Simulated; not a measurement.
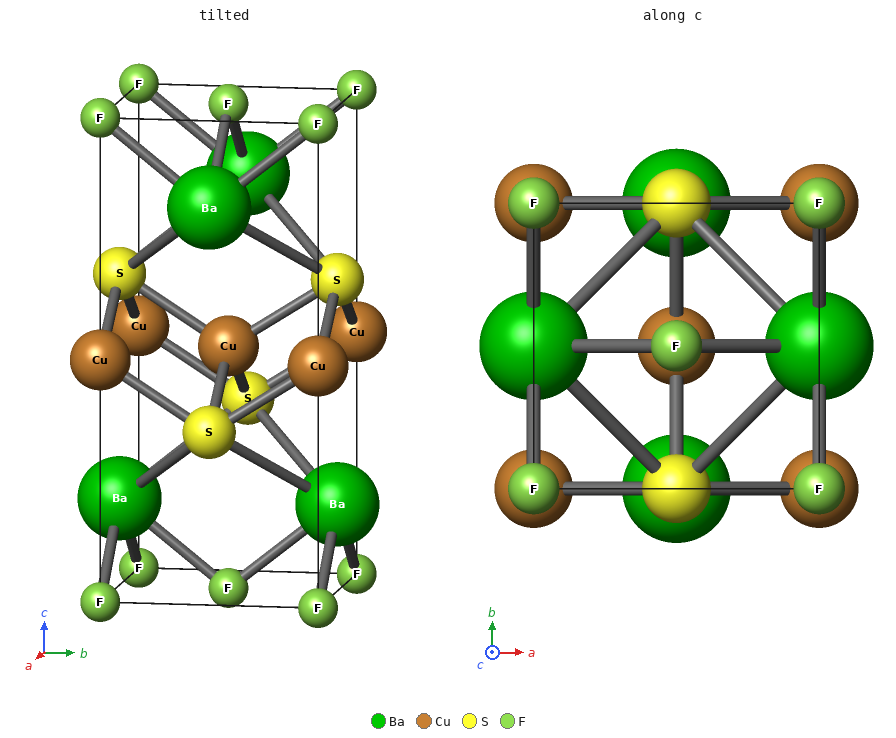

Figure: ball-and-stick view slightly off an axis and along the c axis. The lines enclose the conventional unit cell; boundary atoms appear with their images.

BaCuSF, space group P4/nmm (No. 129), a = 4.092 Å, b = 4.092 Å, c = 9.070 Å, α = 90.00°, β = 90.00°, γ = 90.00°. The cell started as a structure listed in the Materials Project. Earlier steps of the study, as a rule a relaxation of our own, may have changed the cell and positions, so they can lie some per cent off the listed ones. An electronic-structure calculation with the program was run on it.

This one geometry was computed with an electronic-structure code (DFT, plane waves, PAW) at five levels of theory: HSE06, PBE with spin-orbit coupling, PBE0, PBE and r2SCAN. It was relaxed beforehand with r2SCAN.

**How does the band gap change with the level of theory?**

PBE with spin-orbit coupling: a gap of 1.57 eV, direct; PBE: a gap of 1.59 eV, direct; r2SCAN: a gap of 1.86 eV, direct; HSE06: a gap of 2.77 eV, direct; PBE0: a gap of 3.49 eV, direct.

**Collect the results in a table.**

| level | cutoff (eV) | k-mesh of the run's cell | gap (eV) | pressure (GPa) |
| --- | --- | --- | --- | --- |
| HSE06 | 420 | 4×4×2 | 2.77 | 0.9 |
| PBE with spin-orbit coupling | 420 | 6×6×4 | 1.57 | 1.3 |
| PBE0 | 420 | 4×4×2 | 3.49 | 0.8 |
| PBE | 420 | 6×6×4 | 1.59 | 1.3 |
| r2SCAN | 500 | 6×6×4 | 1.86 | 0.0 |

Gaps are taken on the k-mesh, the band path or extra points of each run.

Run times: 5 timed runs behind this (inputs of 8 atoms) took 7.8 to 79 s of wall time each (median 28 s), on 4 threads of Intel Xeon Platinum 8559C (Emerald Rapids). Of these: PBE band structure, 7.8 s; r2SCAN single point, 9.2 s; PBE0 single point, 71 s; HSE06 single point, 79 s. Each time covers all that its run computed. The hosts were shared, and the program was a development build.
